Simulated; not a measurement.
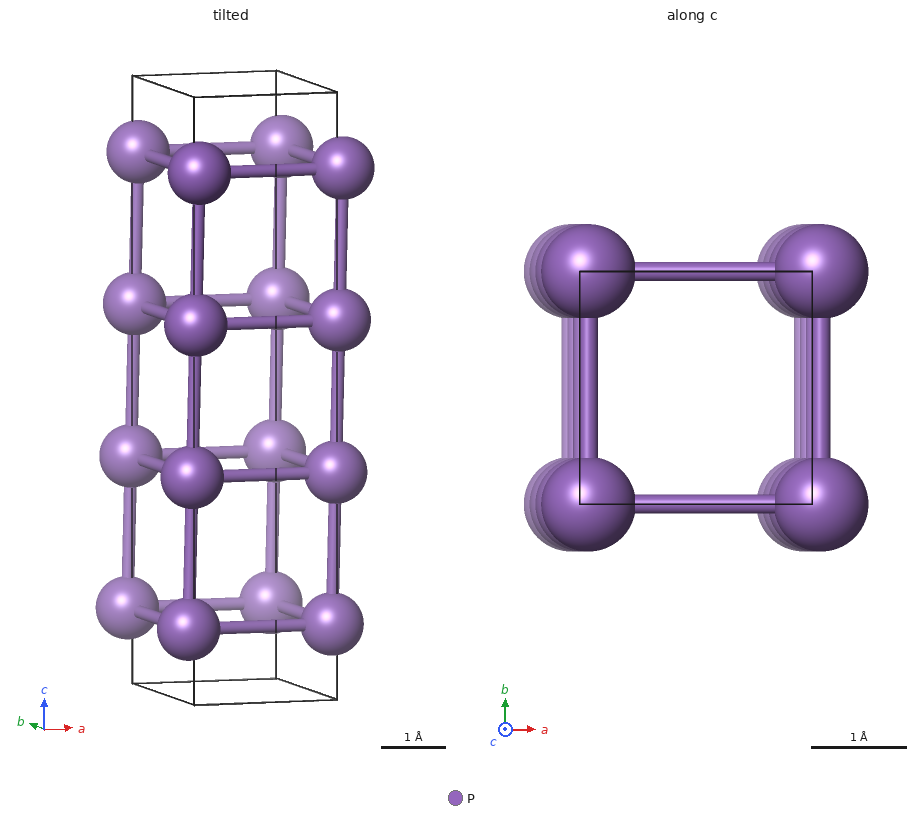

A ball-and-stick rendering, viewed slightly off an axis and along the c axis. The conventional unit cell is outlined; an atom on or near a face, edge or corner is repeated at each equivalent position.

Cell parameters: a = 2.45 Å, b = 2.45 Å, c = 9.65 Å, α = 90.00°, β = 91.46°, γ = 90.00°.

Pairs joined by sticks: P–P up to 2.48 Å (cut-off distances).

Q: Determine the atoms per cell.

A: 4 (phosphorus), counting shared atoms by their share.

Q: Name the space group.

A: P2/m (No. 10), with P on 2m and P on 2m.

The structure comes from a structure listed in the Materials Project. The cell was then strained or its atoms displaced on purpose. It went into a calculation with the program.

The r2SCAN single point behind this (4 atoms in its input) took 22 s on 2 threads of AMD EPYC 9R45 (Zen 5), with a peak memory of 1.2 GiB. The host was shared, and the program was a development build.
